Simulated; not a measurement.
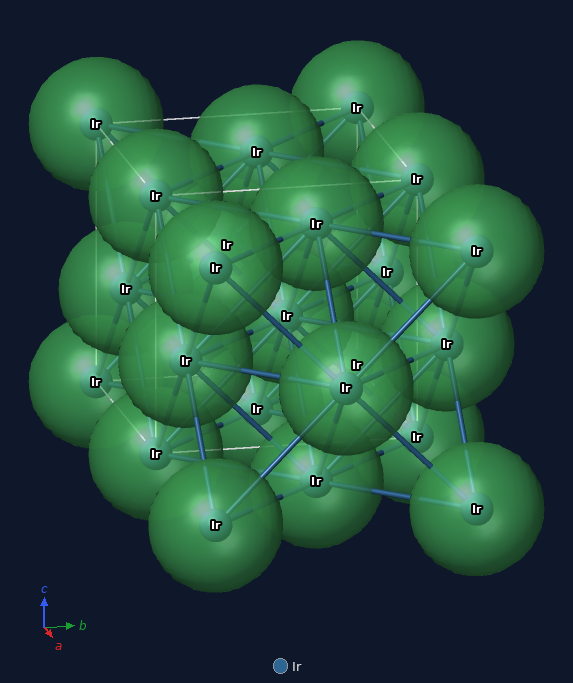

Ir. Isosurface of the valence charge density (pseudo) at 1 e/Å³ (green), seen slightly off an axis. Sticks mark near contacts.

Space group Fm-3m; computed pressure about 11 GPa in this cell.

Method: Kohn-Sham DFT of a periodic cell, PBE, built-in PAW.

The density is the valence pseudo-density of a PAW calculation; it isn't the true density close to the nuclei.

```yaml
crystal:
  lattice:
    - [3.83120, 0.00000, 0.00000]
    - [0.00000, 3.83120, 0.00000]
    - [0.00000, 0.00000, 3.83120]
  atoms:
    - { symbol: Ir, position: [0.00000, 0.00000, 0.00000] }
    - { symbol: Ir, position: [0.50000, 0.50000, 0.00000] }
    - { symbol: Ir, position: [0.50000, 0.00000, 0.50000] }
    - { symbol: Ir, position: [0.00000, 0.50000, 0.50000] }
```

**What does this surface tell about the bonding?**

At this value the density breaks into separate islands; it holds about 70 % of the electrons treated as valence (semicore included). It bridges none of the near contacts. It is pinched off along the shortest Ir–Ir (2.71 Å) contacts. On the grid the lowest density along these lines, outside the cores, is 0.45 e/Å³ (Ir–Ir, 2.71 Å).

Cost: a run of the PBE single point behind this took 0.91 s (wall time) on one thread of Intel Xeon at 2.3 GHz, with a peak memory of 0.29 GiB. Command: `dft run input.yaml --threads 1 --pin off --max-ram 3584MiB --backend cpu --events-out ev --progress --plain --runs-dir out`. The host was shared, and the program was a development build.
